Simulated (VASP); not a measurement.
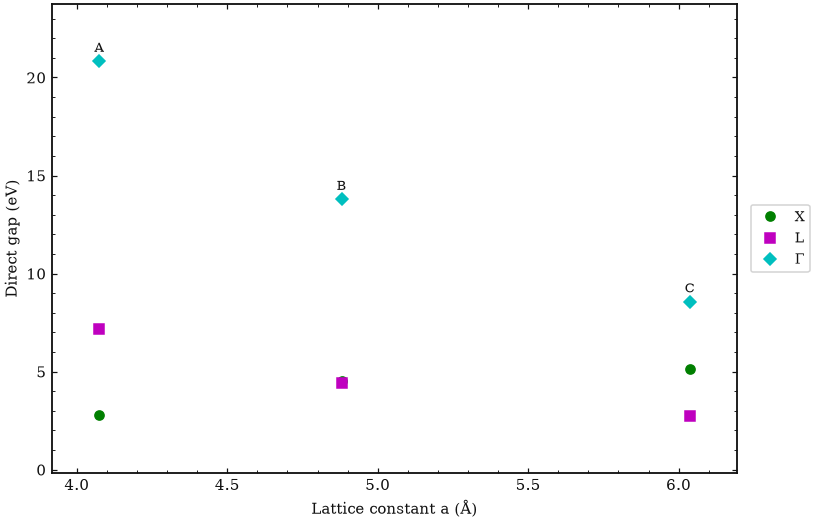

Direct gap at each named k point, for three rocksalt crystals against the lattice constant, each in its database cell. All by VASP with PBEsol, without spin-orbit coupling, no moments; potentials: VASP PAW PBE potentials, release 64 (Li_sv, H); VASP PAW PBE potentials, release 64 (Na_pv, H); VASP PAW PBE potentials, release 64 (Rb_sv, H).

Question: Which letter is which compound? They are NaH, RbH and LiH.

Answer: A is LiH; B is NaH; C is RbH.

Question: How does the value at Γ change from Li to Rb?

Answer: LiH 20.84, NaH 13.80 and RbH 8.57 eV: it falls at each step to the heavier element.

| compound | a (Å) | k mesh | X (eV) | L (eV) | Γ (eV) | smallest gap found (eV) |
| --- | --- | --- | --- | --- | --- | --- |
| LiH | 4.074 | 12×12×12 | 2.78 | 7.16 | 20.84 | 2.78 |
| NaH | 4.880 | 10×10×10 | 4.53 | 4.40 | 13.80 | 3.52 |
| RbH | 6.037 | 8×8×8 | 5.15 | 2.73 | 8.57 | 2.73 |

The PAW data sets were made with another functional. LDA, GGA and most meta-GGA functionals understate gaps. The cells aren't all at rest for this functional, so they lie at different pressures. In NaH the smallest gap is indirect or lies off these points.

Wall times with 2 atoms in the input: PBEsol single point, 6.3 s on one MPI rank of Intel Xeon 6975P-C (Granite Rapids); PBEsol band structure (2 runs), 12 to 43 s each on one MPI rank of Intel Xeon Platinum 8488C (Sapphire Rapids). Launch command: `mpirun -np 1 vasp_std > vasp.out`. This isn't a like-for-like benchmark. The hosts were shared with other jobs.
